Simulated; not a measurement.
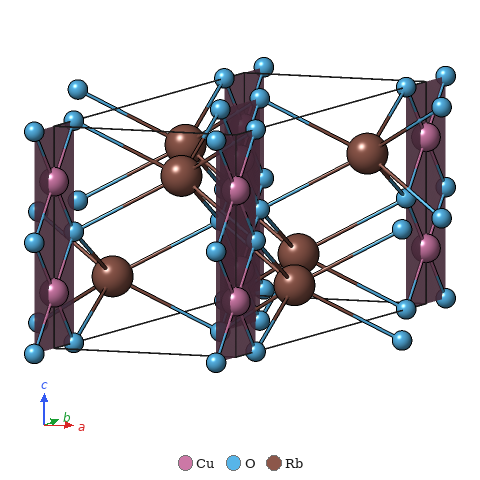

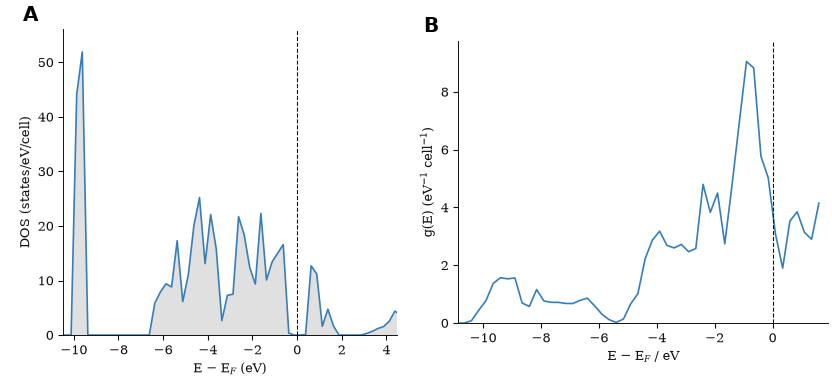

The first picture shows a structure, the second two computed total densities of states of different materials (energies from the Fermi level, put mid-gap where there is a gap). The structure was calculated with DFT with PBE, PAW plane waves, U = 4.14 eV, J = 0.83 eV on Cu d, no spin polarisation.

> Which plot belongs to the structure shown?

A. The structure is RbCuO2, space group Cmcm (No. 63), 16 atoms in the cell, and the calculation gives a gap of 0.9 eV. The other plot: B is Zr2Si, space group I4/mcm (No. 140), 6 atoms in the cell (r2SCAN, metal).

Of two timed runs behind this (inputs of 6 to 16 atoms), the shorter took 57 s of wall time and the longer 2.3 min, on one thread (processor not recorded). The program was a development build.
